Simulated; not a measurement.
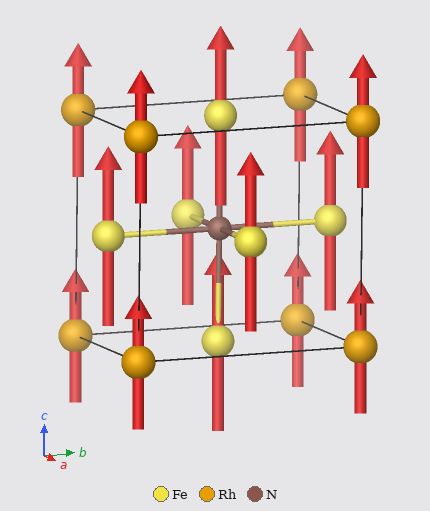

Shown here is a ball-and-stick view of the crystal, taken slightly off an axis. The simulation cell is drawn as a box. Arrows are the site magnetic moments above 0.25 μB (those induced on non-metal atoms are left out); longer means larger, and red and blue are up and down (without spin-orbit coupling the axis itself is arbitrary).

This is the state reached for Fe3RhN. Setup: DFT PBEsol, scalar-relativistic, plane waves, PAW; an energy cutoff of 420 eV, Brillouin-zone sampling on a 12×12×12 mesh, Gaussian smearing of 0.1 eV, collinear spins.

Name the magnetic order and give the moments.

Answer. Ferromagnetic (within this cell). Site moments: 3 Fe +2.0 μB and 1 Rh +0.7 μB. The net spin moment of the whole cell is 7.2 μB, including what lies between the atoms and on sites without an arrow.

It goes back to a structure listed in the Materials Project. The cell was then strained or its atoms displaced on purpose. The program was used for an electronic-structure calculation on it.

At this level of theory the cell isn't at rest (compressed, at 9 GPa), so its distances can differ from those at equilibrium, the more so the softer the solid, and its magnetic state may change on relaxation.

Cost: the PBEsol single point behind this (5 atoms in its input) took 2 min (wall time) on one thread of AMD EPYC 7R43 (Zen 3), with a peak memory of 0.96 GiB. The command was `dft run input.yaml --threads 1 --pin off --max-ram 2560MiB --backend cpu --events-out ev --progress --plain --runs-dir out`. The host was shared, and the program was a development build.
